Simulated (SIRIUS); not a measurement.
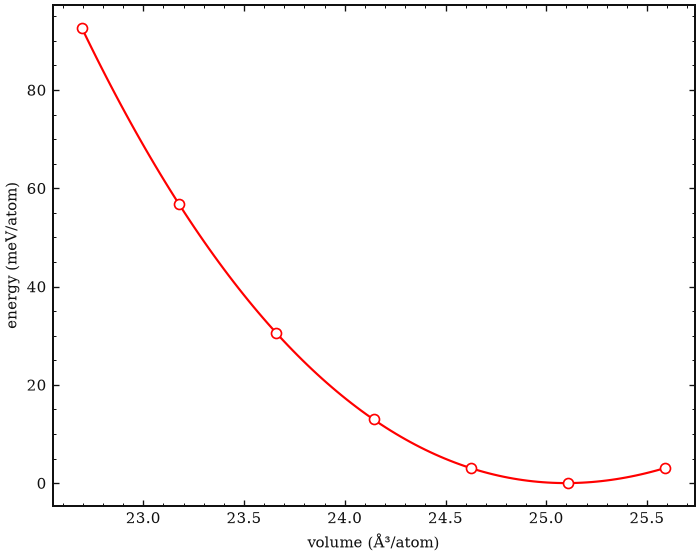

Plotted: energy against volume for Te₂Pt, space group P-3m1 (No. 164).

Structure:
```
CELL_PARAMETERS angstrom
4.01000 0.00000 0.00000
-2.00500 3.47276 0.00000
0.00000 0.00000 5.20100
ATOMIC_POSITIONS crystal
Pt 0.00000 0.00000 0.00000
Te 0.66667 0.33333 0.75000
Te 0.33333 0.66667 0.25000
```

Computed with SIRIUS 7.12.0: plane-wave DFT, no spin polarisation; energies at scaled volumes of the given cell, shape and fractions fixed, counted from the fit's minimum, third-order Birch-Murnaghan fit. Level: PBEsol.

- k mesh: 8×8×5
- occupations: Fermi–Dirac
- smearing width: 0.05 eV
- potentials: dojo sr pbesol 0.4.1 standard
- wave cutoff: 1152 eV
- density cutoff: 4606 eV

From this curve and the settings, what does the calculation give for the pressure at the same points?

The pressure falls from 13.62 GPa at volume 22.69 Å³/atom to −1.98 GPa at 25.59 Å³/atom, and changes sign near 25.09 Å³/atom.

| volume (Å³/atom) | pressure (GPa) |
| --- | --- |
| 22.69 | 13.62 |
| 23.18 | 10.22 |
| 23.66 | 7.19 |
| 24.14 | 4.49 |
| 24.63 | 2.08 |
| 25.11 | −0.07 |
| 25.59 | −1.98 |

Note: spin-orbit coupling left out, heavy elements; the atomic fractions, and in a volume scan the shape, are frozen while scaling, which makes layered, chain and framework solids too stiff.

Timing: the PBEsol equation of state behind this (3 atoms in its input) needed 28 min on 4 threads of Intel Xeon at 2.5 GHz (Skylake/Cascade Lake). The host was shared with other jobs.
